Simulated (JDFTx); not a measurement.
## A series of single points on HfN

System: HfN (2 atoms in the cell).
Method: Kohn-Sham DFT of a periodic cell, PBE, PseudoDojo-SR-PBE-0.5-standard, no spin polarisation (JDFTx 1.7.0 (patched build)).

The 7 runs differ only in the geometry, by an even scaling of the cell at fixed fractional positions. The structure derives from an entry of the Crystallography Open Database.

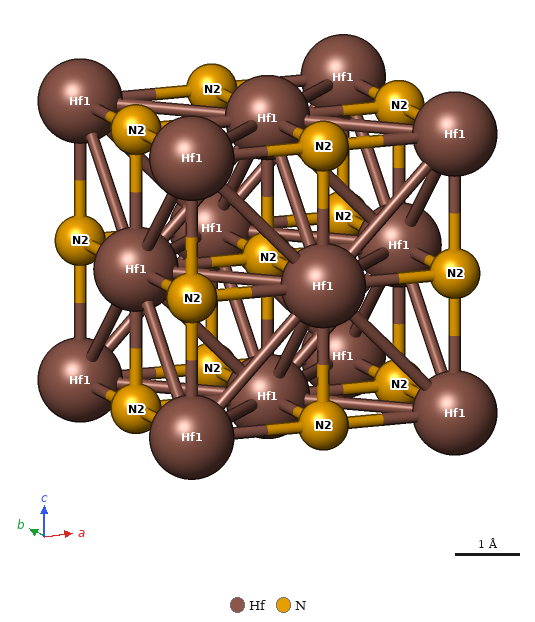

Figure 1. The structure of run 4 (ball-and-stick view of the cell 4 times as large as that of the calculation, set on its symmetry axes, seen slightly off an axis; atoms are numbered from 1 in the order of the input).

### Input of run 4
```
lattice \
    0.0000000000     4.2632221372     4.2632221372 \
    4.2632221372     0.0000000000     4.2632221372 \
    4.2632221372     4.2632221372     0.0000000000
coords-type Lattice
ion Hf     0.0000000000     0.0000000000     0.0000000000 1
ion N      0.5000000000     0.5000000000     0.5000000000 1

ion-species pseudo/Hf.upf
ion-species pseudo/N.upf
elec-cutoff 42 336
elec-ex-corr gga-PBE
kpoint-folding 10 10 10
elec-smearing Fermi 0.0018374661
elec-n-bands 14
electronic-SCF nIterations 100 energyDiffThreshold 1e-09
electronic-minimize nIterations 30 energyDiffThreshold 1e-7
forces-output-coords Cartesian

dump-name run.$VAR
dump End Ecomponents EigStats BandEigs Kpoints Forces Stress
```

Command:
```bash
jdftx -c 1 -i HfN.in -o HfN.out
```

Run 3 differs from it as follows:
```diff
-    0.0000000000     4.2632221372     4.2632221372 \
-    4.2632221372     0.0000000000     4.2632221372 \
-    4.2632221372     4.2632221372     0.0000000000
+    0.0000000000     4.2346090459     4.2346090459 \
+    4.2346090459     0.0000000000     4.2346090459 \
+    4.2346090459     4.2346090459     0.0000000000
```

### Results, with one run withheld

| run | volume per atom (Å³) | free energy per atom, from the lowest run given (meV) | pressure (GPa) |
| --- | --- | --- | --- |
| 1 | 10.793 | 72.06 | 26.49 |
| 2 | 11.023 | 39.60 | 18.92 |
| 3 | 11.252 | ? | ? |
| 4 | 11.482 | 4.54 | 5.97 |
| 5 | 11.712 | 0.00 | 0.43 |
| 6 | 11.941 | 2.99 | −4.55 |
| 7 | 12.171 | 12.78 | −9.04 |

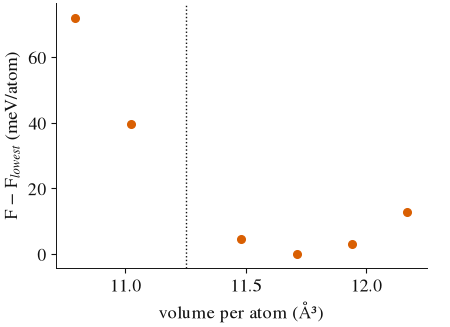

Figure 2. Free energy per atom of the runs given; the dotted line marks run 3.

Estimate the energy of run 3 from the others.

A cubic polynomial in V^(−2/3) (the Birch–Murnaghan form), fitted to the 6 runs given, misses them by at most 0.01 meV per atom. With x = V^(−2/3) − 0.19624 Å⁻², it reads F = 3.7963 + 2994.4 x + 5.8683e+05 x² + 3.2039e+05 x³ (meV per atom). At run 3 it gives 17.49 meV per atom, and the run itself gives 17.43. The slope of the fit gives a pressure −dF/dV of 12.13 GPa there, and the run prints 12.11 GPa. The fit has its minimum at 11.732 Å³ per atom, where V d²F/dV² gives 266 GPa: the bulk modulus at this level, since symmetry fixes the shape and the positions.

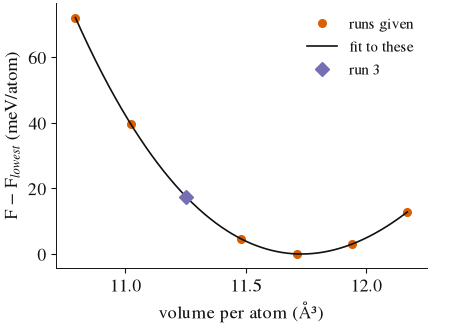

Figure 3. The fit and the withheld run.

### Some lines of the output (run 3)
```
[...]
unit cell volume = 151.869
     Etot =      -60.1845854339431767
        F =      -60.1848202152124685
	HOMO-LUMO gap: +0.002045
	Optical gap  : +0.051643 at state 6 ( [ +0.000000 +0.100000 +0.100000 ] spin 0 )
```

Notes: Spin–orbit coupling is left out, which matters for Hf. The cell holds an odd number of electrons but the run has no spin polarisation.

Time and hardware: 7 timed runs behind this (PBE equation of state; inputs of 2 atoms) took 1.9 to 2.4 min of wall time each (median 2.1 min), on one thread of AMD EPYC 7571. The hosts were shared with other jobs, which can slow a run.
